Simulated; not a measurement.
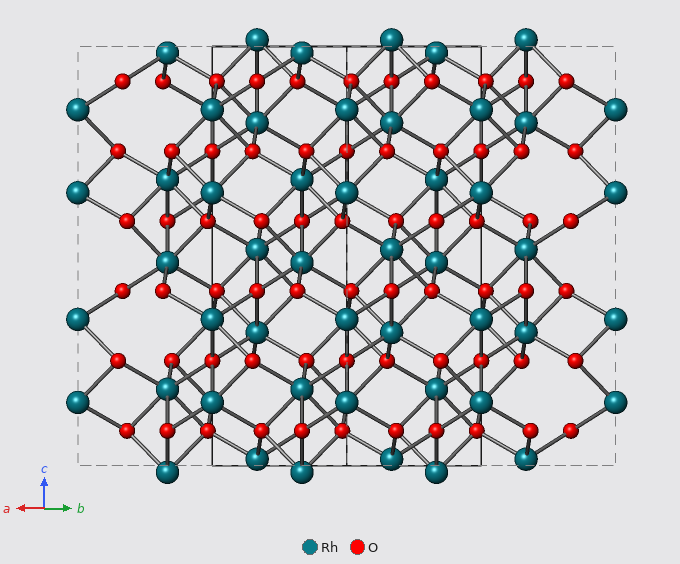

This ball-and-stick model is shown along [110]. A 2×2×1 array of cells is drawn; the conventional unit cell has the solid edges.

Cell dimensions are a = 5.143 Å, b = 5.143 Å, c = 13.887 Å, α = 90.00°, β = 90.00°, γ = 120.00°.

Treated as bonds: O–Rh up to 2.57 Å (cut-off distances).

The composition is Rh2O3.

### What lattice type does the structure have?

Rhombohedral (trigonal R) lattice; the crystal system is trigonal.

### What are the neighbours of O?

Four Rh at about 2.0 Å.

### Describe the environment of the Rh atoms.

Six O in a distorted octahedral arrangement at about 2.0 Å. Some metal-metal contacts may not be counted.

### Describe the connectivity.

The bonds build a three-dimensional framework.

It derives from a structure listed in the Materials Project. The atoms were relaxed in a fixed cell with DFT, r2SCAN, plane-wave PAW, scalar-relativistic.

The run behind this (10 atoms in its input) took 73 s of wall time on one thread of Arm Neoverse V2, with a peak memory of 0.98 GiB. The host was shared, so the time is rough. The program was a development build.
